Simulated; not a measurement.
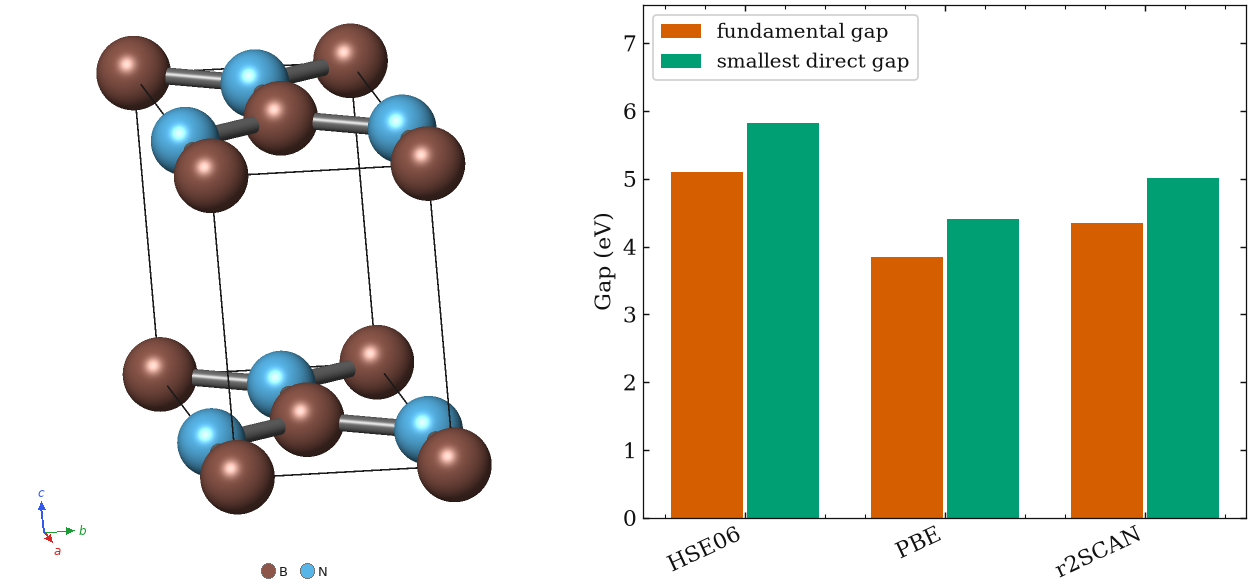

Gaps of BN, space group Cm, 2 atoms in the cell, biaxial (xy) strain +4.1%, at several levels of theory on one cell (plane waves and PAW; edges over the mesh and the special points).

How does the gap depend on the level, and does its kind change?

Answer. In rising order: PBE 3.85 eV, r2SCAN 4.35 eV and HSE06 5.10 eV. It is indirect at every level.

Run times: 3 timed runs behind this (inputs of 2 atoms) needed 3.7 to 46 s of wall time each, on 4 threads of Arm Neoverse V2. The hosts were shared with other jobs. The program was a development build.
